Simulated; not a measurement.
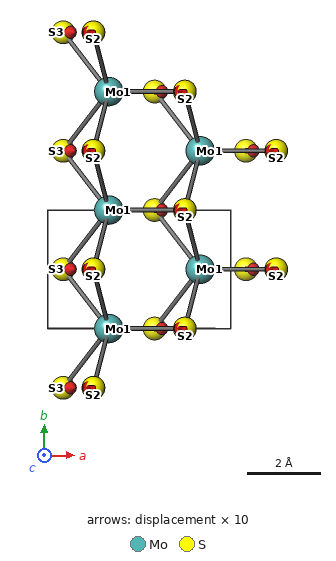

This is a relaxation of crystalline MoS2 (set up in Cm). The starting structure is drawn; red arrows show the displacements (the part carried along by the change of the cell is left out), 10 times their true length.

A ball-and-stick model of the conventional cell (2 times the calculation's cell), repeated 1 × 2 × 1 with one cell outlined, seen along the c axis. Lengths and directions refer to the drawn axes.

Case: film's bulk on the substrate's plane, third vector and atoms relaxed.

The calculation used an electronic-structure code, DFT PBEsol, scalar-relativistic, plane waves, PAW. (plane-wave cutoff 420 eV; k-point mesh 8 × 4 × 10; occupations gaussian; smearing width 0.02 eV; no spin polarisation; cell relaxed at fixed a, b, gamma; force threshold 0.01 eV/Å; at most 50 steps)

> Atoms of which element are displaced furthest, and by how much?

Sulfur: up to 0.087 Å, against 0.012 Å for molybdenum.

> Describe the change and its energy.

The largest moves relative to the cell, 0.087 Å, are those of S2 and S3. S3 goes along [1 0 2]. Largest moves by element: S 0.087 Å, Mo 0.012 Å. The drawn cell changes as follows: a 5.187 → 5.381 Å (+3.7 %), b unchanged at 3.272 Å, c 6.733 → 6.804 Å (+1.1 %), β 103.3° → 105.1°; the volume changes by +4.0 %. Among the contacts that change: Mo1–Mo1 3.067 → 3.149 Å, Mo1–S3 2.478 → 2.414 Å, Mo1–S3 (another image) 2.341 → 2.379 Å, Mo1–S2 2.448 → 2.414 Å. Bond angles that change, for instance: S2–Mo1–S3 86.4° → 80.8°, S2–Mo1–S2 78.4° → 82.1°, Mo1–S2–Mo1 78.4° → 82.1°. The space group stays Cm (No. 8). After 3 accepted moves (4 points after the start) the energy has fallen by 50.8 meV per atom. The largest force component goes from 1.2 to 0.008 eV/Å. Pressure: −4.42 GPa at the start and −2.47 GPa at the end. At 1 point the geometry stayed and the basis and grid were re-selected for the new cell (energy shift of 0.1 meV per atom at most each time). The run took 22 s on 4 threads of Arm Neoverse V2 (shared host), peak memory 0.49 GiB.

Limits of the set-up: without a dispersion correction the spacing of layers or molecules that only dispersion holds together is unreliable.
